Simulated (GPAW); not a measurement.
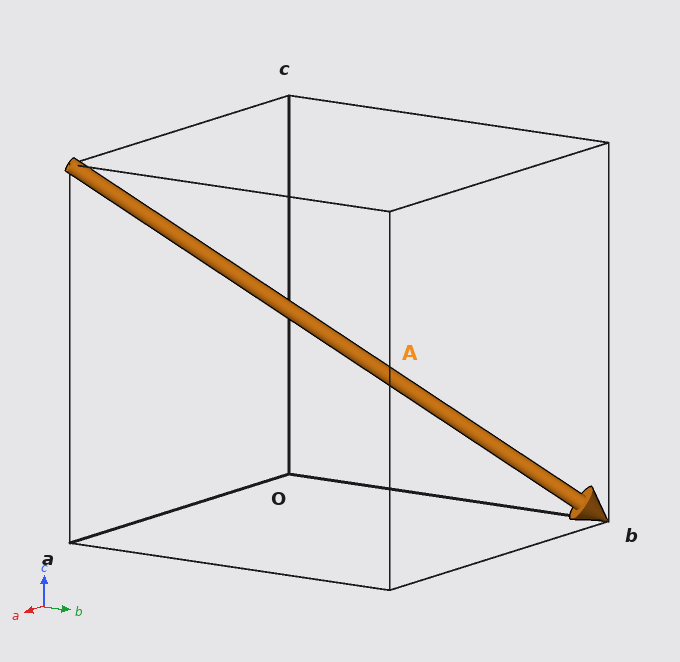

For FeN, an entry of the Crystallography Open Database, as set up for an electronic-structure calculation: the arrow starts at a corner of the unit cell and ends on its surface; where a tip isn't a corner, dashed lines run from it parallel to the axes. Symmetry computed with spglib at a tolerance of 0.002 Å; standard conventional cell.

a = 4.307 Å, b = 4.307 Å, c = 4.307 Å, α = 90.00°, β = 90.00°, γ = 90.00°.

Index the direction.

Arrow A runs from (1, 0, 1) to (0, 1, 0), so [−1 1 −1].

How long is the vector ua + vb + wc?

7.460 Å.

In F-43m, No. 216, how many directions are equivalent to A (Laue class m-3m, both senses counted)?

8.

Cost: the PBE single point behind this (2 atoms in its input) took 36 s on one thread of Arm Neoverse V2. The host was shared with other jobs.
